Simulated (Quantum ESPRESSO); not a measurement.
## Electronic-structure run of I

The run: band-structure run of I (Fmmm, 1 atom in the cell). Method and program: Kohn-Sham DFT of a periodic cell, r2SCAN, SG15 PBE 1.2, no spin polarisation (Quantum ESPRESSO 7.5).

The structure derives from a Materials Project entry.

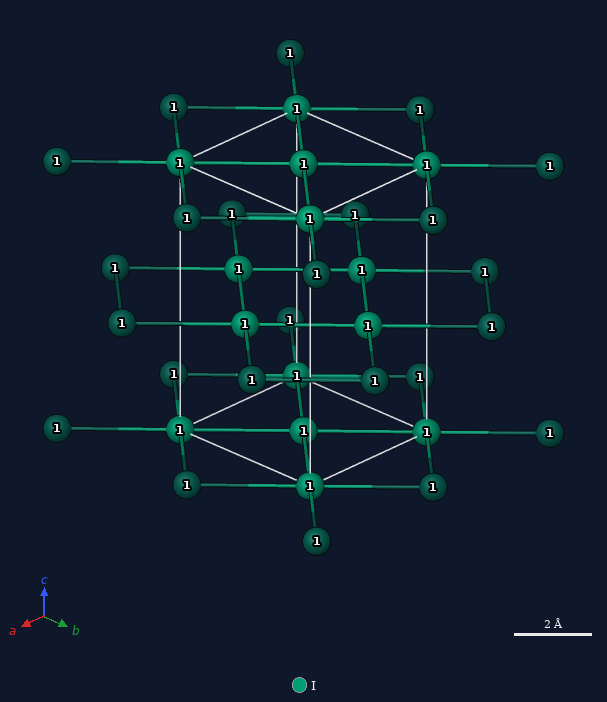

*The input geometry (ball-and-stick view of the cell 4 times as large as that of the calculation, set on its symmetry axes, seen at an oblique angle; neighbours outside the cell are drawn fainter; atoms are numbered from 1 in the order of the input). An atom can appear more than once, as a periodic image.*

Near neighbours in the periodic cell (some may lie outside the picture): I has 4 I at 3.23 Å.

## Input
```
&CONTROL
  calculation = 'scf'
  prefix = 'pwscf'
  outdir = './tmp'
  pseudo_dir = './pseudo'
  tprnfor = .true.
  tstress = .true.
  disk_io = 'low'
/
&SYSTEM
  ibrav = 0
  celldm(1) = 8
  nat = 1
  ntyp = 1
  ecutwfc = 75
  nbnd = 15
  input_dft = 'r2scan'
  occupations = 'smearing'
  smearing = 'fd'
  degauss = 0.00367493
  nosym = .true.
/
&ELECTRONS
  conv_thr = 1d-08
  electron_maxstep = 120
  mixing_beta = 0.5
/
ATOMIC_SPECIES
I    126.9045 I_ONCV_PBE-1.2.upf
CELL_PARAMETERS alat
  0.0000000000000   0.5587921196482   0.9235658801633
  0.5178429412519   0.0000000000000   0.9235658801633
  0.5178429412519   0.5587921196482   0.0000000000000
ATOMIC_POSITIONS crystal
I      0.0000000000    0.0000000000    0.0000000000
K_POINTS automatic
9 9 9 0 0 0
```

## File bands.in
```
&CONTROL
  calculation = 'bands'
  prefix = 'pwscf'
  outdir = './tmp'
  pseudo_dir = './pseudo'
  disk_io = 'low'
  verbosity = 'high'
/
&SYSTEM
  ibrav = 0
  celldm(1) = 8
  nat = 1
  ntyp = 1
  ecutwfc = 75
  nbnd = 15
  input_dft = 'r2scan'
  occupations = 'smearing'
  smearing = 'fd'
  degauss = 0.00367493
  nosym = .true.
/
&ELECTRONS
  conv_thr = 1d-08
  electron_maxstep = 120
  mixing_beta = 0.5
  diago_full_acc = .true.
  startingwfc = 'random'
/
ATOMIC_SPECIES
I    126.9045 I_ONCV_PBE-1.2.upf
CELL_PARAMETERS alat
  0.0000000000000   0.5587921196482   0.9235658801633
  0.5178429412519   0.0000000000000   0.9235658801633
  0.5178429412519   0.5587921196482   0.0000000000000
ATOMIC_POSITIONS crystal
I      0.0000000000    0.0000000000    0.0000000000
K_POINTS crystal
60
 0.0000000000  0.0000000000  0.0000000000 1
 0.0833333333  0.0000000000  0.0833333333 1
 0.1666666667  0.0000000000  0.1666666667 1
 0.2500000000  0.0000000000  0.2500000000 1
 0.3333333333  0.0000000000  0.3333333333 1
 0.4166666667  0.0000000000  0.4166666667 1
 0.5000000000  0.0000000000  0.5000000000 1
 0.5000000000  0.1138942365  0.6138942365 1
 0.4438020179  0.1621574570  0.6059594749 1
 0.3876040358  0.2104206774  0.5980247132 1
 0.3314060537  0.2586838978  0.5900899515 1
 0.2752080716  0.3069471183  0.5821551898 1
 0.2190100894  0.3552103387  0.5742204281 1
 0.1628121073  0.4034735591  0.5662856665 1
 0.1066141252  0.4517367796  0.5583509048 1
 0.0504161431  0.5000000000  0.5504161431 1
 0.0000000000  0.5000000000  0.5000000000 1
 0.0000000000  0.4375000000  0.4375000000 1
 0.0000000000  0.3750000000  0.3750000000 1
 0.0000000000  0.3125000000  0.3125000000 1
 0.0000000000  0.2500000000  0.2500000000 1
 0.0000000000  0.1875000000  0.1875000000 1
 0.0000000000  0.1250000000  0.1250000000 1
 0.0000000000  0.0625000000  0.0625000000 1
 0.0000000000  0.0000000000  0.0000000000 1
 0.1250000000  0.1250000000  0.0000000000 1
 0.2500000000  0.2500000000  0.0000000000 1
 0.3750000000  0.3750000000  0.0000000000 1
 0.5000000000  0.5000000000  0.0000000000 1
 0.5642262653  0.5000000000  0.0642262653 1
 0.6284525305  0.5000000000  0.1284525305 1
 0.6926787958  0.5000000000  0.1926787958 1
 0.7569050611  0.5000000000  0.2569050611 1
 0.8211313263  0.5000000000  0.3211313263 1
 0.8853575916  0.5000000000  0.3853575916 1
 0.9495838569  0.5000000000  0.4495838569 1
 0.8622775204  0.3622775204  0.5000000000 1
 0.7415183469  0.2794830925  0.5379647455 1
 0.6207591735  0.1966886645  0.5759294910 1
 0.5000000000  0.1138942365  0.6138942365 1
 0.5000000000  0.8861057635  0.3861057635 1
 0.5000000000  0.8217548029  0.3217548029 1
 0.5000000000  0.7574038423  0.2574038423 1
 0.5000000000  0.6930528817  0.1930528817 1
 0.5000000000  0.6287019212  0.1287019212 1
 0.5000000000  0.5643509606  0.0643509606 1
 0.5000000000  0.5000000000  0.0000000000 1
 0.0000000000  0.5000000000  0.5000000000 1
 0.1377224796  0.6377224796  0.5000000000 1
 0.8622775204  0.3622775204  0.5000000000 1
 0.7415183469  0.2415183469  0.5000000000 1
 0.6207591735  0.1207591735  0.5000000000 1
 0.5000000000  0.0000000000  0.5000000000 1
 0.5000000000  0.5000000000  0.5000000000 1
 0.4166666667  0.4166666667  0.4166666667 1
 0.3333333333  0.3333333333  0.3333333333 1
 0.2500000000  0.2500000000  0.2500000000 1
 0.1666666667  0.1666666667  0.1666666667 1
 0.0833333333  0.0833333333  0.0833333333 1
 0.0000000000  0.0000000000  0.0000000000 1
```

Hardware: 2 threads of AMD EPYC (Zen 3), 32 GiB of memory available, shared host.

Run as:
```bash
OMP_NUM_THREADS=1 mpirun -n 2 pw.x -nk 2 -in pw.in > pw.out
OMP_NUM_THREADS=1 mpirun -n 2 pw.x -nk 2 -in bands.in > bands.out
```

## Log
```
This program is part of the open-source Quantum ESPRESSO suite
     for quantum simulation of materials; please cite
         "P. Giannozzi et al., J. Phys.:Condens. Matter 21 395502 (2009);
         "P. Giannozzi et al., J. Phys.:Condens. Matter 29 465901 (2017);
         "P. Giannozzi et al., J. Chem. Phys. 152 154105 (2020);
          URL
     in publications or presentations arising from this work. More details at

     IMPORTANT: XC functional enforced from input :
     Exchange-correlation= R2SCAN
                           (   0   0   0   0   0 497 498)
     Any further DFT definition will be discarded
     Please, verify this is what you really want

     K-points division:     npool     =       2
     Subspace diagonalization in iterative solution of the eigenvalue problem:
     a serial algorithm will be used

     G-vector sticks info
     --------------------
     sticks:   dense  smooth     PW     G-vecs:    dense   smooth      PW
     Sum        1157    1157    371                24043    24043    4275

     Using Slab Decomposition

     bravais-lattice index     =            0
     lattice parameter (alat)  =       8.0000  a.u.
     unit-cell volume          =     273.6631 (a.u.)^3
     number of atoms/cell      =            1
     number of atomic types    =            1
     number of electrons       =        17.00
     number of Kohn-Sham states=           15
     kinetic-energy cutoff     =      75.0000  Ry
     charge density cutoff     =     300.0000  Ry
     scf convergence threshold =      1.0E-08
     mixing beta               =       0.5000
     number of iterations used =            8  plain     mixing
     Exchange-correlation= R2SCAN
                           (   0   0   0   0   0 497 498)

     celldm(1)=   8.000000  celldm(2)=   0.000000  celldm(3)=   0.000000
     celldm(4)=   0.000000  celldm(5)=   0.000000  celldm(6)=   0.000000

     crystal axes: (cart. coord. in units of alat)
               a(1) = (   0.000000   0.558792   0.923566 )
               a(2) = (   0.517843   0.000000   0.923566 )
               a(3) = (   0.517843   0.558792   0.000000 )

     reciprocal axes: (cart. coord. in units 2 pi/alat)
               b(1) = ( -0.965544  0.894787  0.541380 )
               b(2) = (  0.965544 -0.894787  0.541380 )
               b(3) = (  0.965544  0.894787 -0.541380 )

     PseudoPot. # 1 for I  read from file:
     I_ONCV_PBE-1.2.upf
     Pseudo is Norm-conserving, Zval = 17.0
     Generated using ONCVPSP code by D. R. Hamann
     Using radial grid of  602 points,  6 beta functions with:
                l(1) =   0
                l(2) =   0
                l(3) =   1
                l(4) =   1
                l(5) =   2
                l(6) =   2

     atomic species   valence    mass     pseudopotential
     I                17.00   126.90450     I ( 1.00)

     No symmetry found

   Cartesian axes

     site n.     atom                  positions (alat units)
         1        I      tau(   1) = (   0.0000000   0.0000000   0.0000000  )

     number of k points=   365  Fermi-Dirac smearing, width (Ry)=  0.0037

     Number of k-points >= 100: set verbosity='high' to print them.

     Dense  grid:    24043 G-vectors     FFT dimensions: (  48,  48,  36)

     WARNING: libxc functional with ID  497 depends
      on external parameters: check the user_guide of
      QE if you need to modify them or to check their
      default values.

     WARNING: libxc functional with ID  498 depends
      on external parameters: check the user_guide of
      QE if you need to modify them or to check their
      default values.

     Initial potential from superposition of free atoms

     starting charge      16.9755, renormalised to      17.0000
     Starting wfcs are random

     Self-consistent Calculation

     iteration #  1     ecut=    75.00 Ry     beta= 0.50
     Davidson diagonalization with overlap
     ethr =  1.00E-02,  avg # of iterations =  8.4

     total energy              =    -197.87662330 Ry
     estimated scf accuracy    <      34.84843121 Ry

     iteration #  2     ecut=    75.00 Ry     beta= 0.50
     Davidson diagonalization with overlap
     ethr =  1.00E-02,  avg # of iterations =  1.0

     total energy              =    -197.95031234 Ry
     estimated scf accuracy    <       9.52520181 Ry

     iteration #  3     ecut=    75.00 Ry     beta= 0.50
     Davidson diagonalization with overlap
     ethr =  1.00E-02,  avg # of iterations =  1.0

     total energy              =    -197.95321952 Ry
     estimated scf accuracy    <       0.01845464 Ry

     iteration #  4     ecut=    75.00 Ry     beta= 0.50
     Davidson diagonalization with overlap
     ethr =  1.09E-04,  avg # of iterations =  3.2

     total energy              =    -197.95336305 Ry
     estimated scf accuracy    <       0.00022751 Ry

     iteration #  5     ecut=    75.00 Ry     beta= 0.50
     Davidson diagonalization with overlap
     ethr =  1.34E-06,  avg # of iterations =  5.0

     total energy              =    -197.95338095 Ry
     estimated scf accuracy    <       0.00002940 Ry

     iteration #  6     ecut=    75.00 Ry     beta= 0.50
     Davidson diagonalization with overlap
     ethr =  1.73E-07,  avg # of iterations =  1.0

     total energy              =    -197.95338206 Ry
     estimated scf accuracy    <       0.00000327 Ry

     iteration #  7     ecut=    75.00 Ry     beta= 0.50
     Davidson diagonalization with overlap
     ethr =  1.92E-08,  avg # of iterations =  1.5

     total energy              =    -197.95338217 Ry
     estimated scf accuracy    <       0.00000009 Ry

     iteration #  8     ecut=    75.00 Ry     beta= 0.50
     Davidson diagonalization with overlap
     ethr =  5.15E-10,  avg # of iterations =  2.3

     End of self-consistent calculation

     Number of k-points >= 100: set verbosity='high' to print the bands.

     the Fermi energy is     6.5832 ev

!    total energy              =    -197.95338219 Ry
     estimated scf accuracy    <          5.3E-09 Ry
     smearing contrib. (-TS)   =      -0.00038033 Ry
     internal energy E=F+TS    =    -197.95300186 Ry

     The total energy is F=E-TS. E is the sum of the following terms:
     one-electron contribution =    -106.68521521 Ry
     hartree contribution      =      52.74172958 Ry
     xc contribution           =     -18.95471685 Ry
     ewald contribution        =    -125.05479938 Ry

     convergence has been achieved in   8 iterations

     Forces acting on atoms (cartesian axes, Ry/au):

     atom    1 type  1   force =     0.00000000    0.00000000    0.00000000

     Total force =     0.000000     Total SCF correction =     0.000001

     Computing stress (Cartesian axis) and pressure

          total   stress  (Ry/bohr**3)                   (kbar)     P=       -3.45
  -0.00003318   0.00000318  -0.00000356           -4.88        0.47       -0.52
   0.00000318  -0.00004293  -0.00000295            0.47       -6.31       -0.43
  -0.00000356  -0.00000295   0.00000582           -0.52       -0.43        0.86

=------------------------------------------------------------------------------=
   JOB DONE.
=------------------------------------------------------------------------------=
```

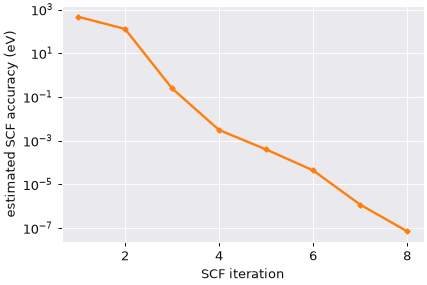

*Convergence of the self-consistent field: estimated SCF accuracy against the iteration.*

The field takes 8 iterations in all.

## Summary

| quantity | value |
| --- | --- |
| outcome | converged |
| space group (tolerance 0.01 Å) | Fmmm (69) |
| electrons treated | 17 |
| free energy | −2693.2930 eV |
| Fermi energy | 6.583 eV |
| gap on the k-point mesh | none (metallic) |
| pressure | −0.34 GPa |
| largest force (length of the vector) | under 0.001 eV/Å |
| wall time | 6.9 min (CPU time 14 min) |
| peak memory | 0.4 GiB |

## Remarks

Further notes kept with the run: potentials made for another functional. Points of doubt noted for this run: potentials made for another functional. The cell holds an odd number of electrons but the run has no spin polarisation.
